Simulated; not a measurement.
# Energy of Rh along a strain of the cell

System: Rh (1 atom in the cell).
Method: DFT r2SCAN, scalar-relativistic, plane waves, PAW, no spin polarisation.

The 5 runs differ only in the geometry, by a strain of the cell at fixed fractional positions. Against run 3, the strain is εxx = η and εyy = η. The structure derives from an entry of the Crystallography Open Database.

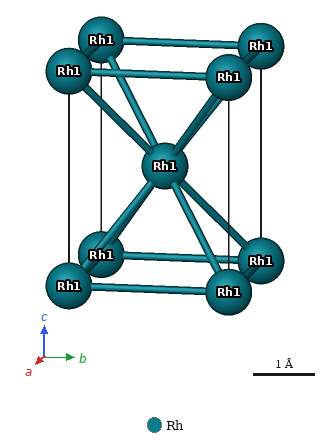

Figure 1. The structure of run 3 (ball-and-stick view of the cell 2 times as large as that of the calculation, set on its symmetry axes, seen slightly off an axis; atoms are numbered from 1 in the order of the input). An atom can appear more than once, as a periodic image.

**Input of run 3**
```yaml
crystal:
  lattice:
    - [0.0, 1.90155, 1.8064725]
    - [1.90155, 0.0, 1.8064725]
    - [1.90155, 1.90155, 0.0]
  atoms:
    - { symbol: Rh, position: [0.0, 0.0, 0.0] }
basis:
  ecutwfc: 500
kpoints:
  mp_grid: { grid: [22, 22, 22] }
hamiltonian:
  xc: r2scan
scf:
  occupations: { method: gaussian, width: 0.15 }
output:
  forces: true
  stress: true
  eigenvalues: true
```

Command:
```bash
dft run input.yaml --threads 1 --pin off --max-ram 2560MiB --backend cpu --events-out ev --progress --plain --runs-dir out
```

Lattice vectors (Å) and fractional positions of run 3:
```
   0.000000    1.901550    1.806472
   1.901550    0.000000    1.806472
   1.901550    1.901550    0.000000
Rh  0.000000  0.000000  0.000000
```

Run 4 differs from it as follows:
```diff
-    - [0.0, 1.90155, 1.8064725]
-    - [1.90155, 0.0, 1.8064725]
-    - [1.90155, 1.90155, 0.0]
+    - [0.0, 1.94908875, 1.8064725]
+    - [1.94908875, 0.0, 1.8064725]
+    - [1.94908875, 1.94908875, 0.0]
```

**Results, with one run withheld**

```tsv
run	strain parameter η (%)	free energy per atom, from the lowest run given (meV)	pressure (GPa)
1	−5.0000	275.06	62.85
2	−2.5000	88.61	36.36
3	0.0000	0.00	16.09
4	2.5000	?	?
5	5.0000	36.12	−10.81
```

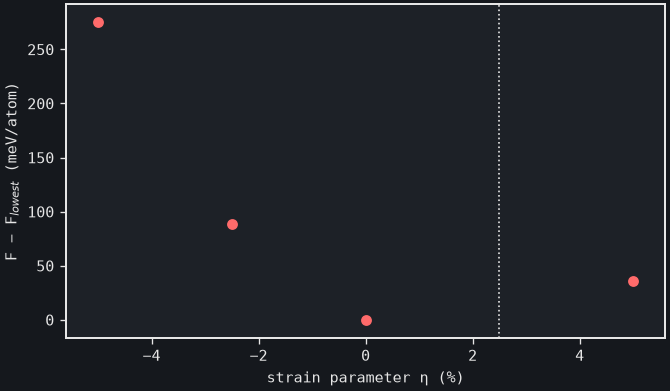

Figure 2. Free energy per atom of the runs given; the dotted line marks run 4.

What should run 4 give?

A quadratic polynomial in the coordinate, fitted to the 4 runs given, misses them by at most 5.83 meV per atom. With x = η + 0.6250, it reads F = 12.866 − 31.564 x + 6.3694 x² (meV per atom). At run 4 it gives −23.57 meV per atom, and the run itself gives −11.74. The fit has its minimum at η = 1.8528 %.

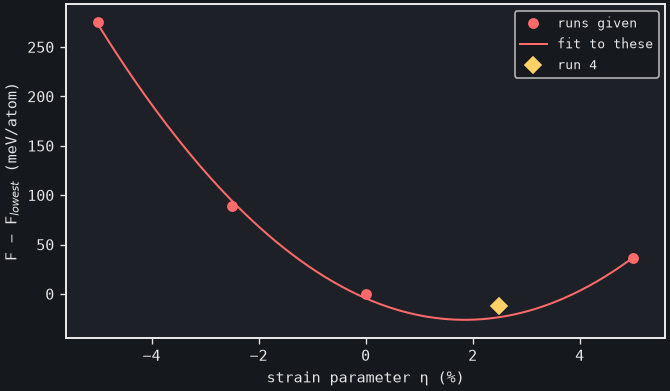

Figure 3. The fit and the withheld run.

**Output, shortened to warnings, some set-up lines, iterations and results (run 4)**
```
Basis set: ecut = 500 eV, 331 PW (Γ), exchange–correlation on 80×80×96 points (64 copies of the dense FFT grid, shifted against one another)
Symmetry: 16 space group operations
k-points: 834 of 10648
Initial density: superposition of atomic densities (neutral atoms: chi_scale 0, normalization atom), corrected by the library's trained network
[...]
SCF iter   1: F=—  HF=-6415.230798 eV  |F-HF|=—  |Δ(HF+E_count)|=         —  Δρ=1.09e-2  dr2=4.11e-3  dr2_τ=9.74e-3  ethr=1.77e-3  ⟨swp⟩=5.0  Hψ=60990  notcnv=0
SCF iter   2: F=—  HF=-6415.241786 eV  |F-HF|=—  |Δ(HF+E_count)|=   1.10e-2  Δρ=5.83e-3  dr2=1.31e-3  dr2_τ=1.81e-4  ethr=2.42e-5  ⟨swp⟩=2.1  Hψ=21939  notcnv=0  defer=3
SCF iter   3: F=—  HF=-6415.242155 eV  |F-HF|=—  |Δ(HF+E_count)|=   3.69e-4  Δρ=1.20e-3  dr2=1.89e-4  dr2_τ=1.94e-5  ethr=7.69e-6  ⟨swp⟩=2.2  Hψ=15195  notcnv=0  defer=3
SCF iter   4: F=—  HF=-6415.242121 eV  |F-HF|=—  |Δ(HF+E_count)|=   3.44e-5  Δρ=2.85e-4  dr2=3.59e-6  dr2_τ=3.35e-6  ethr=1.11e-6  ⟨swp⟩=2.5  Hψ=16393  notcnv=0  defer=3
SCF iter   5: F=—  HF=-6415.242123 eV  |F-HF|=—  |Δ(HF+E_count)|=   2.40e-6  Δρ=9.05e-5  dr2=3.32e-7  dr2_τ=7.13e-8  ethr=2.11e-8  ⟨swp⟩=2.8  Hψ=19384  notcnv=0  defer=3
SCF iter   6: F=-6415.242124 eV  HF=-6415.242124 eV  |F-HF|=6.05e-10  |Δ(HF+E_count)|=   6.64e-7  Δρ=1.67e-5  dr2=1.07e-8  dr2_τ=6.86e-9  ethr=5.88e-10  ⟨swp⟩=5.8  Hψ=50876  …
SCF 1 converged in 6 iterations: F = -6415.242124 eV  dr2 = 1.07e-8
SCF converged after 6 iterations
Free energy (F): -6415.242124 eV
Harris-Foulkes:  -6415.242124 eV  (|F-HF|=6.05e-10)
Internal energy: -6415.227448 eV  (E = F + TS)
E sigma→0 (E₀):  -6415.234786 eV
Entropy (-TS):   -0.014676 eV (-14.676 meV/atom)
Fermi energy:    22.236165 eV
--- Per-component energies (eV) ---
  E_band       = -101.573463
  E_kinetic    = 573.313761
  E_local      = -1562.575348  (includes V_loc(G=0)·N_el)
  E_nonlocal   = 355.464167
  E_hartree    = 549.966584
  E_xc         = -216.836696
  E_vxc        = -314.163785  (∫ρ·V_xc dr)
  E_paw        = -3604.259931  (= ΣΔE_a)
  E_vpaw       = -274.794715  (= ΣTr[D̂ρ^β])
  E_aug_tail   = 0.000628  (compensation charges beyond the density's cutoff)
  E_vtau       = 21.250773  (kinetic-family band-sum trace: ∫τ·v_τ [+ j·A + Jᵃ·Aᵃ] dr)
  E_ewald      = -2509.930654
  E_core_change = -0.369959  (= ΣΔE_core)
  E_smearing   = -0.014676  (= −TS)
  E_closure    = -0.000000  (closes the sum)
  Σ components = -6415.242124   (vs F -6415.242124, Δ=0.00e0)
--- Forces (eV/Å), atoms counted from 1 ---
  atom   1  Rh    -0.00000000    -0.00000000     0.00000000
  max |Σ_I F_I| component: 1.93e-32 eV/Å
--- Stress (GPa, compression-positive) ---
       -4.943562       0.000000      -0.000000
        0.000000      -4.943562      -0.000000
       -0.000000      -0.000000      12.030653
  P = ⅓ Tr σ = 0.7145 GPa (7.145 kbar)
```

Run times: 5 timed runs behind this (r2SCAN single point) took 4.5 to 16 s of wall time each (median 14 s), on one thread of Intel Xeon at 2.7 GHz. The hosts were shared with other jobs. The program was a development build.
